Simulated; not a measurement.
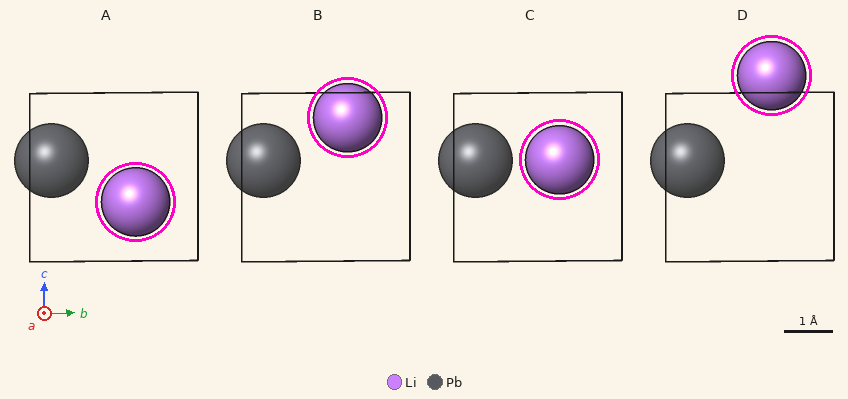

4 geometries from a converged minimum-energy path of a 2-atom cell of LiPb (set up in R-3m), shuffled. Style: spheres-only. Shown: the simulation cell (origin moved), along the a axis. The moving atom is ringed, with any periodic copies.

Method: DFT, PBE, all-electron LAPW, scalar-relativistic. Set-up: plane-wave cutoff 241 eV; k-point mesh 6 × 6 × 6; Fermi-Dirac smearing 0.05 eV; 3 movable images; climbing image.

Which frame is the top of the path?

C. In order along the path, whose images run from 0 to 4: A (image 1, +0.50 eV), C (image 2, +1.10 eV), B (image 3, +0.50 eV), D (image 4, 0.00 eV). The Li atom travels furthest, 3.54 Å from end to end, along +c, on a straight line. At the highest image its nearest neighbour (Pb) is 2.49 Å away, against 3.06 Å at the start.

Run time: the run behind this (2 atoms in its input) took 7.5 min of wall time on 4 threads of Arm Neoverse V1, with a peak memory of 1.3 GiB. The host was shared with other jobs. The program was a development build.
